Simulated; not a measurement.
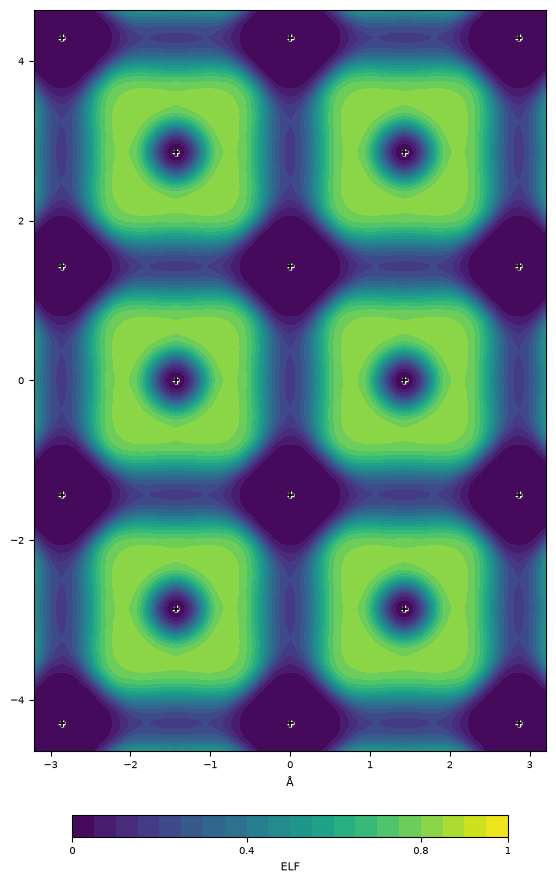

The ELF on a plane through atoms (crosses mark nuclei in the plane).

Computed with DFT PBEsol, scalar-relativistic, plane waves, PAW.

Candidates:
A. AlN, a = 2.86 Å, b = 2.86 Å, c = 13.14 Å, α = 90.00°, β = 90.00°, γ = 90.00°. Space group P4/nmm; a cell that goes back to a database of computed crystals (as listed there, or changed since), not necessarily the ambient phase; not relaxed (largest force 1.0 eV/Å); computed pressure about −6 GPa in this cell.
B. SiC (interface cell), a = 3.08 Å, b = 7.55 Å, c = 10.92 Å, α = 90.00°, β = 90.00°, γ = 90.00°. 

Question: Which system is this?

Answer: Candidate A: AlN on the (001) plane of the conventional cell, which holds Al and N. Al–N (2.02 Å): the ELF peaks at about 0.85 in the valence shell of N, 0.8 Å from its nucleus, and is about 0.80 at the midpoint.

Wall times: PBEsol single point (12 atoms), 4.7 s on 2 threads of Arm Neoverse V2; PBEsol cell relaxation (24 atoms), 4.4 min on 4 threads of Arm Neoverse V1. The times give a sense of scale, and aren't a controlled comparison. The hosts were shared with other jobs. The program was a development build.
